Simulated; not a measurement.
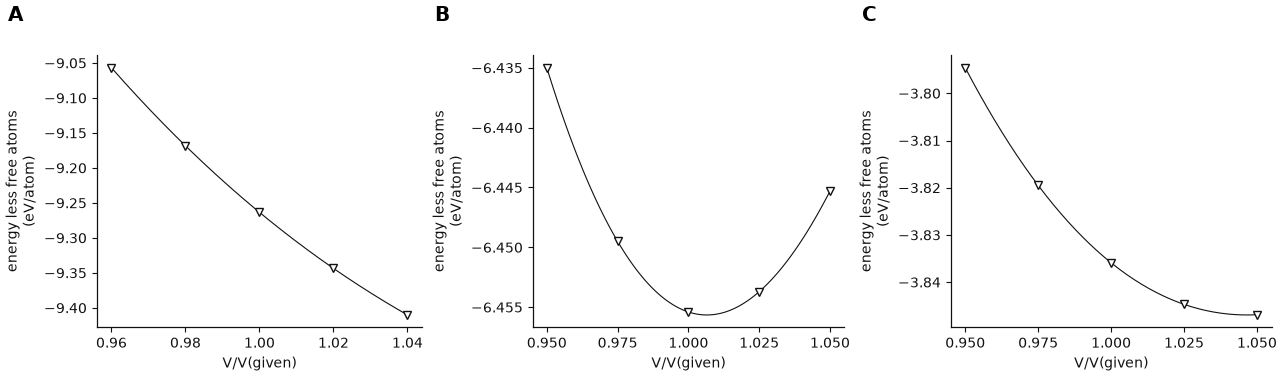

Each panel shows the energy less free atoms against V/V(given) for one of these solids: BP, F-43m (No. 216), 11.7 Å³/atom; Sb, P6_3/mmc (No. 194), 26.2 Å³/atom; WN, Fm-3m (No. 225), 8.8 Å³/atom.

Calculation: periodic Kohn-Sham DFT of a crystal at fixed atoms, scaled to the stated factor times the given cell; pressure positive in compression, energy less spherical unpolarised free atoms. Level: PBE.

Question: Match the panels to the solids.

Answer: A is WN (energy less free atoms from −9.4102 eV/atom to −9.0569 eV/atom); B is BP (energy less free atoms from −6.4554 eV/atom to −6.4350 eV/atom, V0 11.76 Å³/atom, B0 162 GPa); C is Sb (energy less free atoms from −3.8469 eV/atom to −3.7946 eV/atom).

For Sb, limits of the calculation: no spin-orbit coupling on heavy atoms; the atomic fractions, and in a volume scan the shape, are frozen while scaling, which makes layered, chain and framework solids too stiff.

For WN, limits of the calculation: cell far from its zero-pressure volume; no spin-orbit coupling on heavy atoms; the volumes run don't bracket the minimum of the energy, so any equilibrium value is extrapolated.

Run times: 15 timed runs behind this (inputs of 2 atoms) took 10 to 28 s of wall time each (median 13 s), on one thread (processor not recorded). The program was a development build.
